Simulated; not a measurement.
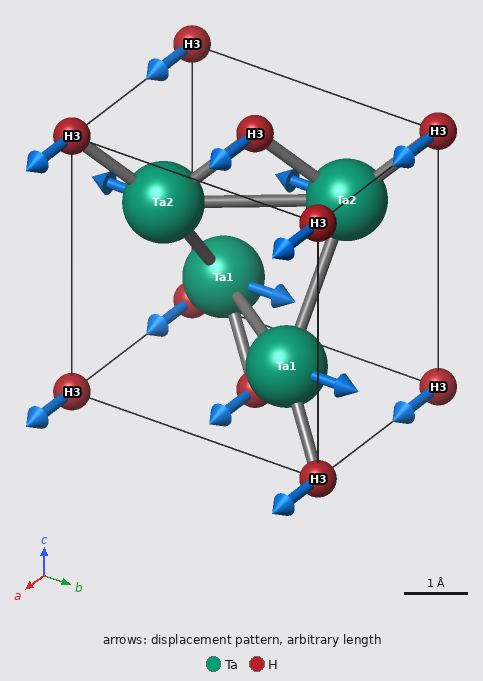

The lowest optical mode of solid Ta$_{2}$H, space group C222 (No. 21), at the zone centre. Displacements are drawn as blue arrows; their common scale and sign are arbitrary. Style: ball-and-stick. Shown: the conventional cell (2 times the calculation's cell), from a free direction. Lengths and directions refer to the drawn axes.

The calculation used an electronic-structure code, DFT PBE, scalar-relativistic, plane waves, PAW. Settings: plane-wave cutoff 420 eV; k-point mesh 16 × 16 × 10; occupations fermi dirac; smearing width 0.15 eV; no spin polarisation.

The frequencies depend somewhat on the k-mesh and the smearing.

Is the structure stable against all modes at this point?

Yes: this softest mode has a real frequency, and so have all others here. That speaks for this wave vector alone: the rest of the zone wasn't checked in this run. This is the B₃ mode at 113 cm⁻¹, the lowest optical level, infrared- and Raman-active by symmetry. It mainly bends the Ta–Ta, H–Ta bonds. The crystal is a metal, so free carriers screen the infrared response.

The PBE phonon run behind this took 5.4 min of wall time on one thread of Intel Xeon Platinum 8259CL (Skylake/Cascade Lake), with a peak memory of 1.7 GiB. Command: `dft run input.yaml --threads 1 --pin off --max-ram 2560MiB --backend cpu --events-out ev --progress --plain --runs-dir out`. The host was shared, and the program was a development build.
